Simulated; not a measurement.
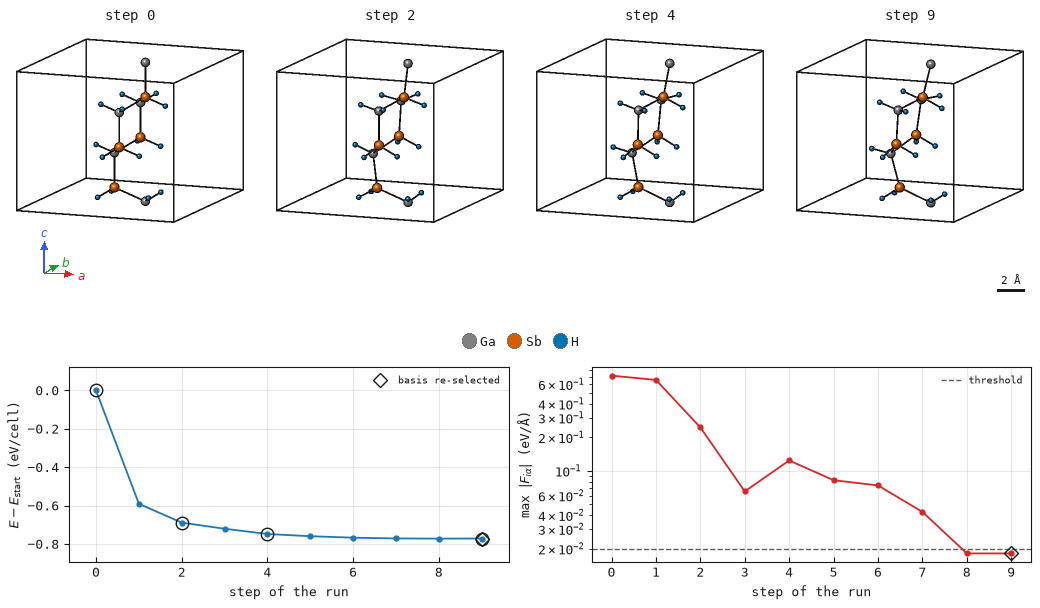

Frames of a relaxation of a wire of composition Ga2Sb2H7, marked on the history of the run. The picture is a ball-and-stick view of the cell of the calculation, with the vacuum cut short, seen slightly off an axis.

Case: wire along [1 1 1], 8 atoms a period, capped with H.

The calculation used an electronic-structure code, DFT PBEsol, scalar-relativistic, plane waves, PAW. (plane-wave cutoff 420 eV; k-point mesh 1 × 1 × 5; occupations gaussian; smearing width 0.05 eV; no spin polarisation; cell relaxed at fixed a, b, alpha, beta, gamma; force threshold 0.02 eV/Å; at most 45 steps)

Describe the path.

Answer. The atom that moves furthest relative to the centre of the atoms is an H atom (0.46 Å). By element the largest moves are H 0.46 Å, Ga 0.45 Å, Sb 0.43 Å. Along the periodic axis the drawn cell goes c 10.585 → 10.551 Å (−0.3 %). Among the contacts that change: Ga–Sb 2.646 → 2.693 Å, Ga–H 1.570 → 1.553 Å, Ga–Sb 2.646 → 2.634 Å, H–Sb 1.710 → 1.705 Å. Among the angles between lasting bonds that change: Ga–Sb–Ga 109.5° → 127.5°, H–Ga–H 109.5° → 125.3°, Ga–Sb–Ga 109.5° → 124.9°. Over 8 accepted moves (9 points after the start) the energy falls by 0.771 eV per cell of the calculation. Largest force component: 0.72 eV/Å at the start, 0.018 eV/Å at the end. The SCF was repeated once at an unchanged geometry on a basis and grid sized afresh for the cell, which shifted the energy by 0.6 meV per cell of the calculation at most. Energy changes below include the shifts from bases selected anew. From step 0 to 2: Ga and Sb atoms move most (0.22 Å), energy −0.689 eV per cell of the calculation. From step 2 to 4: an H atom moves most (0.26 Å), energy −59.0 meV per cell of the calculation. From step 4 to 9: H atoms move most (0.19 Å), energy −23.6 meV per cell of the calculation.

| step | E − E(0), meV/atom | largest force component, eV/Å | note |
| --- | --- | --- | --- |
| 0 | 0.00 | 0.7189 |  |
| 1 | -26.84 | 0.6579 |  |
| 2 | -31.30 | 0.2462 |  |
| 3 | -32.75 | 0.0655 |  |
| 4 | -33.99 | 0.1243 |  |
| 5 | -34.51 | 0.0826 |  |
| 6 | -34.86 | 0.0741 |  |
| 7 | -35.04 | 0.0429 |  |
| 8 | -35.09 | 0.0182 |  |
| 9 | -35.06 | 0.0181 | same geometry, new basis |

Cost: the PBEsol cell relaxation behind this (22 atoms in its input) took 4.1 min on 4 threads of Intel Xeon Platinum 8488C (Sapphire Rapids), with a peak memory of 3.3 GiB. The command was `dft run input.yaml --threads 4 --pin off --max-ram 11264MiB --backend cpu --events-out ev --progress --plain --runs-dir out`. The host was shared, so the time is rough. The program was a development build.
